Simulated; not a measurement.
System: Sr₂ZrO₄, space group I4/mmm (No. 139).

Input file:
```
crystal:
  lattice:
    - [-2.052354917, 2.052354917, 6.3232886705]
    - [2.052354917, -2.052354917, 6.3232886705]
    - [2.052354917, 2.052354917, -6.3232886705]
  atoms:
    - { symbol: Sr, position: [0.3532114626, 0.3532114626, 0.0] }
    - { symbol: Sr, position: [0.6467885374, 0.6467885374, 0.0] }
    - { symbol: Zr, position: [0.0, 0.0, 0.0] }
    - { symbol: O, position: [0.1659215332, 0.1659215332, 0.0] }
    - { symbol: O, position: [0.8340784668, 0.8340784668, 0.0] }
    - { symbol: O, position: [0.5, 0.0, 0.5] }
    - { symbol: O, position: [0.0, 0.5, 0.5] }
kpoints:
  mp_grid: { grid: [6, 6, 6] }
hamiltonian:
  xc: pbesol
scf:
  occupations: { method: fixed }
phonons:
  method: dfpt
  dielectric: true
  qpoints: [[0, 0, 0]]
  rigid_motions: translations
```

Launched with:
```bash
dft run input.yaml --threads 4 --pin off --max-ram 6451MiB --backend cpu --events-out ev --progress --plain --runs-dir out
```

Calculation: Born effective charges by linear response at the zone centre, in units of the proton charge, Cartesian axes of the given cell; DFT, PBEsol, plane waves, PAW. Level: PBEsol, no spin polarisation.

```
            setting   value
periodic directions       3
         potentials     PAW
        wave cutoff  420 eV
             k mesh   6×6×6
```

What does the calculation give for the mean Born effective charge of each atom? The cases: Sr 1; Sr 2; Zr; O 1; O 2; O 3; O 4.

The largest in size is that of Zr, 5.65 e, and the charges add up to 0.00 e. O 3 and O 4 are equally anisotropic; for O 3: its diagonal components run from −4.76 to −1.66 e.

| atom | mean Born effective charge (e) | Born charge xx (e) | Born charge zz (e) |
| --- | --- | --- | --- |
| Sr 1 | 2.48 | 2.316 | 2.797 |
| Sr 2 | 2.48 | 2.316 | 2.797 |
| Zr | 5.65 | 5.882 | 5.186 |
| O 1 | −2.53 | −1.931 | −3.729 |
| O 2 | −2.53 | −1.931 | −3.729 |
| O 3 | −2.77 | −1.894 | −1.661 |
| O 4 | −2.77 | −4.759 | −1.661 |

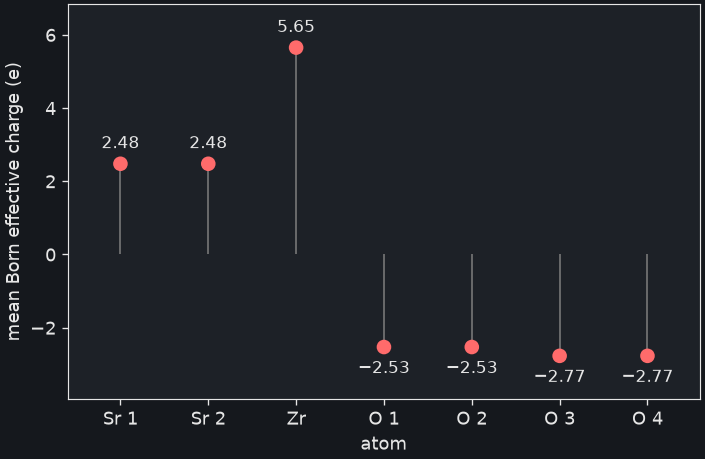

Time and hardware: the PBEsol phonon run behind this took 3.7 min of wall time on 4 threads of Arm Neoverse V2, with a peak memory of 2 GiB. The host was shared, and the program was a development build.
